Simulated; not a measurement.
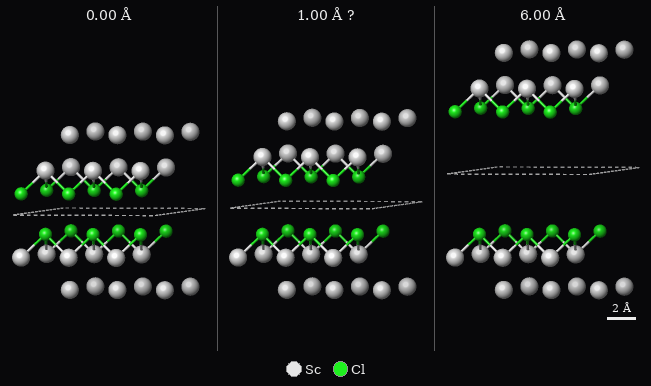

Energy scan for a crystal of ScCl (R-3m), in which the crystal is pulled apart rigidly along the normal of the (0 0 1) plane of the conventional cell, at a cut between a plane of Cl below and one of Cl above, 3.04 Å apart. One cut stands in each cell, which starts 26.4 Å high; nothing is relaxed, and the dashed outline marks the cut. A ball-and-stick model of the layers on both sides of the cut, seen from the side, nearly along the cut plane.

Level of theory: DFT PBE+D3(BJ), scalar-relativistic, plane waves, PAW. (plane-wave cutoff 420 eV; k-point mesh 15 × 15 × 2; occupations gaussian; smearing width 0.15 eV; no spin polarisation). Energies (free energies at the smearing named) are counted from the relaxed crystal.

| opening (Å) | ΔE per area (J/m²) |
| --- | --- |
| 0.00 | 0.000 |
| 0.50 | 0.041 |
| 1.00 | ? |
| 2.00 | 0.189 |
| 3.00 | 0.229 |
| 6.00 | 0.268 |

**Fill in the missing row.**

A straight line between the two neighbours gives 0.090 J/m². A cubic through the four nearest rows (0.00, 0.50, 2.00, 3.00) gives, with Lagrange weights, (−0.3333)(0.000) + (1.0667)(0.041) + (0.3333)(0.189) + (−0.0667)(0.229) = 0.091 J/m². The calculation gives 0.103 J/m², so the cubic is 0.012 J/m² too low and the straight line 0.013 J/m² too low, as the curve bends downwards here.

The whole profile:

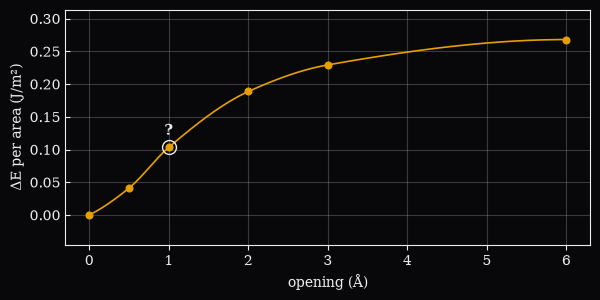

Run times: 6 of the runs behind this (PBE+D3(BJ) single point; inputs of 12 atoms) took 30 to 39 s of wall time each (median 33 s), on 2 threads of Arm Neoverse V1. Launch command: `dft run input.yaml --threads 2 --pin off --max-ram 5120MiB --backend cpu --events-out ev --progress --plain --runs-dir out`. The hosts were shared, so the times are rough. The program was a development build.
